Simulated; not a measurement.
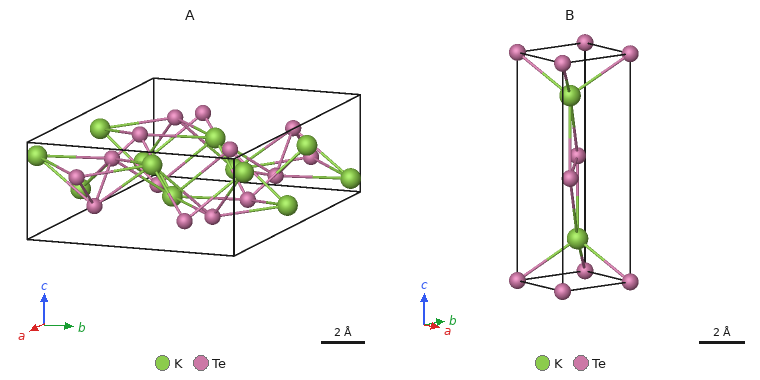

Two structures of K$_{2}$Te$_{3}$, each relaxed to rest (conventional cells in solid outline, small ones repeated, not to one scale). Method: DFT PBE, scalar-relativistic, plane waves, PAW, without spin polarisation.

Question: State the structure in each panel.

Answer: A: 20 atoms a cell on a primitive orthorhombic lattice, Pnma. B: 5 atoms a cell on a primitive hexagonal lattice, P-3m1.

Question: Which polymorph is favoured?

Answer: A is lower, by 243 meV/atom at this level of theory (energies at zero smearing). Volumes: A 38.6, B 46.7 Å³/atom.

One or both may be structure types tried for this composition rather than known phases.

Time and hardware: of two timed runs behind this (PBE cell relaxation), the shorter took 2.6 min of wall time and the longer 13 min, on 1 to 4 threads of Arm Neoverse V1 or Arm Neoverse V2. Shared hosts; development build.
